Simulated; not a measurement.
# TiSeS: what the electrons do

Space group P3m1. The cell comes from a database of computed structures, not from a measurement.

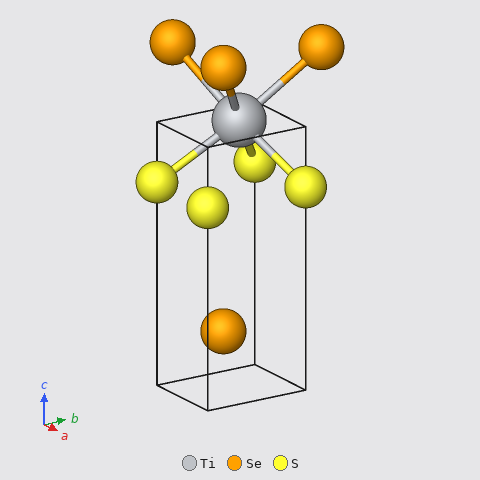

The conventional cell.

Input

```
crystal:
  lattice:
    - [3.4882679803, 0.0, 0.0]
    - [-1.7441339901, 3.0209286861, 0.0]
    - [0.0, 0.0, 6.18189375]
  atoms:
    - { symbol: Ti, position: [0.33333333, 0.66666667, 0.9859768] }
    - { symbol: Se, position: [0.66666667, 0.33333333, 0.24321068] }
    - { symbol: S, position: [0.0, 0.0, 0.77081351] }
basis:
  ecutwfc: 420
  fft_grid_basis: typed
kpoints:
  mp_grid: { grid: [9, 9, 6] }
hamiltonian:
  xc: pbe
  pseudopotentials: { kind: paw }
scf:
  occupations: { method: gaussian, width: 0.05 }
output:
  forces: true
  stress: true
  eigenvalues: true
  bader: true
  write_density: true
  volumetric_format: npy
  elf: true
```

Launched as:

```sh
dft run input.yaml --threads 1 --pin off --max-ram 2560MiB --backend cpu --events-out ev --progress --plain --runs-dir out
```

The picture shows the conventional cell (a = 3.49 Å, b = 3.49 Å, c = 6.18 Å, α = 90.00°, β = 90.00°, γ = 120.00°).

Theory: DFT PBE, scalar-relativistic, plane waves, PAW.

Core electrons are frozen (PAW), so the maps are meaningful between the atoms, not at the nuclei.

Part 1: Bonding charge

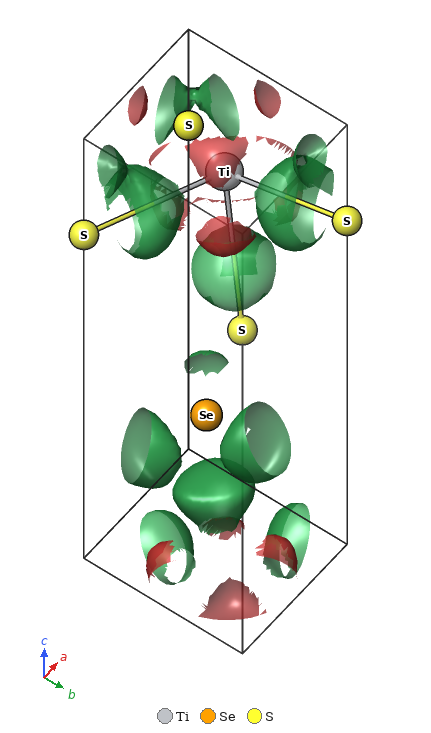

Density of the crystal less the sum of free-atom densities: green surfaces at +0.05 and red ones at −0.05 e/Å³, in the conventional cell seen at an oblique angle (the regions close to the nuclei are left out). Cores are masked to 1.0 Å (Ti), 0.8 Å (Se) and 0.7 Å (S).

What does the deformation density say about the bonding?

S–Ti (2.41 Å): Δρ is +0.12 e/Å³ at the midpoint, with a peak of 0.13 e/Å³ 1.0 Å from S: bond charge of a polar bond.
- Se–Ti (2.57 Å): Δρ is +0.1 e/Å³ at the midpoint.
- Ti–Ti (3.49 Å): Δρ is +0.006 e/Å³ at the midpoint.
- Over the whole cell, outside the masked cores, the largest gain, 0.13 e/Å³, lies 1.0 Å from a sulfur nucleus and 1.4 Å from a titanium one, and the largest loss lies at the edge of the masked core of Ti.
- In all about 0.22 e an atom is rearranged against the free atoms.
- Bader charges: Ti +1.67, Se −0.75 and S −0.92 e.

Part 2: States by energy

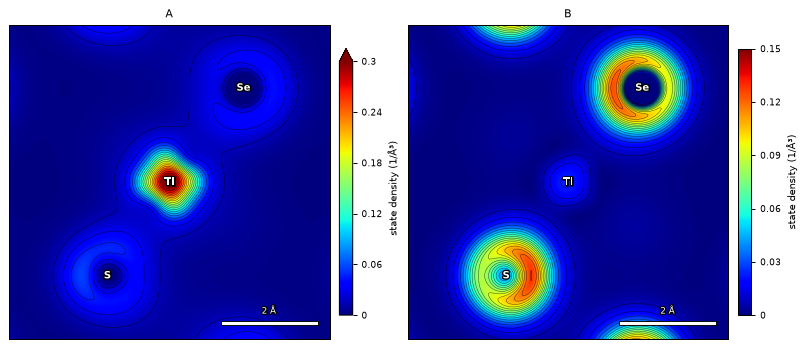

TiSeS: densities of the states in two energy windows, on the (110) plane of the conventional cell.

The windows, about the Fermi level, are −13.9 to −12.0 eV and −5.2 to +1.8 eV. Which panel shows which?

Panel A: −5.2 to +1.8 eV, a separate group of bands that crosses the Fermi level, mainly Ti 3d (40 %), S 3p (30 %) and Se 4p (30 %).
Panel B: −13.9 to −12.0 eV, a separate group of bands (semicore or deep states), mainly Se 4s (45 %) and S 3s (40 %).
The characters are Löwdin shares on a minimal set of atomic orbitals.

Part 3: Change of volume

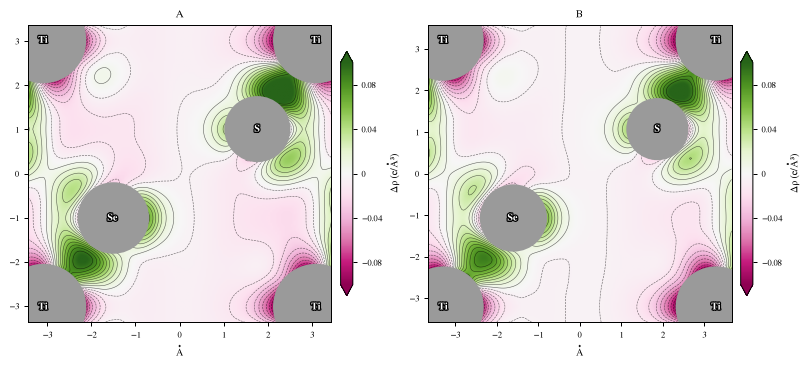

TiSeS: deformation density on the (110) plane of the conventional cell at two volumes, with the same fractional coordinates and one colour scale. Grey discs cover the cores.

Which panel is the larger cell, by how much, and what changes?

B is the larger cell: B has 120 % of the volume of A.
From A to B, S–Ti goes from 2.41 to 2.56 Å, and Δρ at its midpoint from +0.12 to +0.1 e/Å³.
From A to B, Se–Ti goes from 2.57 to 2.73 Å, and Δρ at its midpoint from +0.1 to +0.09 e/Å³.
The pressure is 0.7 GPa in A and −9.9 GPa in B.
Bader charges in A: Ti +1.67, Se −0.75 and S −0.92 e; in B: Ti +1.70, Se −0.76 and S −0.94 e.
The rearranged charge is 0.22 e an atom in A and 0.22 e in B.
The scaled cell isn't relaxed: forces reach 1.5 eV/Å.

Part 4: Moving an atom

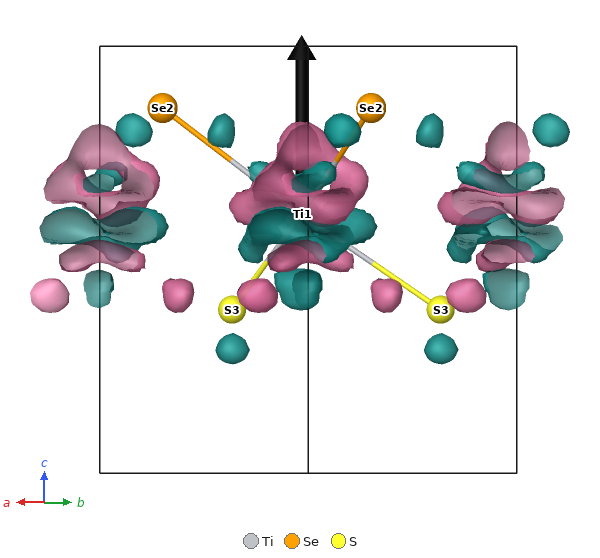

Ti1 was moved by 0.05 Å along [0 0 1] in the axes of the cell drawn (arrow, not to scale). Change of the density less the rigid motion of the neutral atom's own density: teal surfaces at +0.006 and pink ones at −0.006 e/Å³, in the cell of the calculation (origin moved) seen along [110].

How do the electrons respond beyond following the atom?

About 0.06 e is rearranged in the cell. Outside the cores the largest gain lies at the edge of the masked core of Ti, and the largest loss lies there too, on other sides.

How much does the computed force on the atom change?

The force on it changes by 0.64 eV/Å along the move, against it: a stiffness of about 13 eV/Å² for this sublattice shift.

Part 5: Putting it together

Charge passes from Ti (Pauling electronegativity 1.54, the largest loss an atom) to S (2.58, the largest gain), the direction that the scale predicts; the Bader charges fall short of whole formal charges, as they usually do. The two pressures give a mean stiffness −ΔP/Δln V of about 58 GPa over this range, with the atoms held at their fractional positions.

Run times: 74 s (base cell), 26 s (state densities), 61 s (scaled cell) and 58 s (moved atom), on 1 thread of Arm Neoverse N1, with other jobs on the host.
